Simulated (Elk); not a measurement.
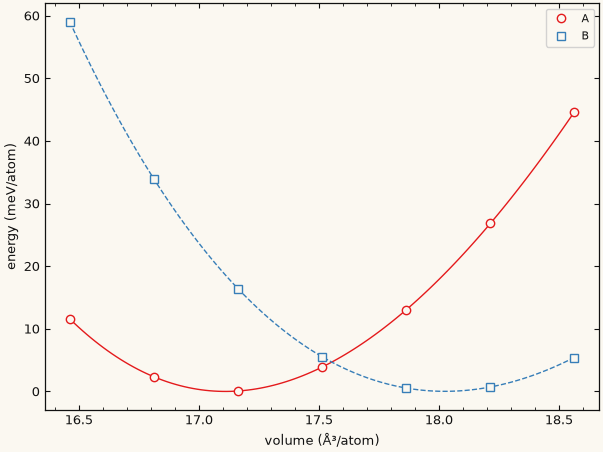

The figure compares two calculations of the energy against volume, each curve from its own zero. The first is for InPd, space group Pm-3m (No. 221).

The cell holds 2 atoms.

How it was computed, with Elk 11.2.3 (patched build): all-electron LAPW DFT, no spin polarisation; energies at scaled volumes of the given cell, shape and fractions fixed, counted from the fit's minimum, third-order Birch-Murnaghan fit. Level: PBEsol.

- k mesh: 8×8×8
- occupations: Fermi–Dirac
- smearing width: 0.05 eV
- potentials: APW+lo converged
- program settings: rgkmax 10

In the second, the level changes from PBEsol to PBE.

**Which of A and B is the second calculation, and what did the change do?**

B. The equilibrium volume rises from 17.11 to 18.02 Å³/atom (+5.3 %) and the bulk modulus falls from 139 to 114 GPa (−18 %).

V0 and the bulk modulus come from third-order Birch–Murnaghan fits.

Wall time of the runs with 2 atoms in the input: PBE single point, 3.7 min on 2 threads of Arm Neoverse V2; PBEsol single point, 4.6 min on 2 threads of Arm Neoverse V1. Launch command: `OMP_NUM_THREADS=2 elk`. Each time covers all that its run computed. The hosts were shared with other jobs, which can slow a run.
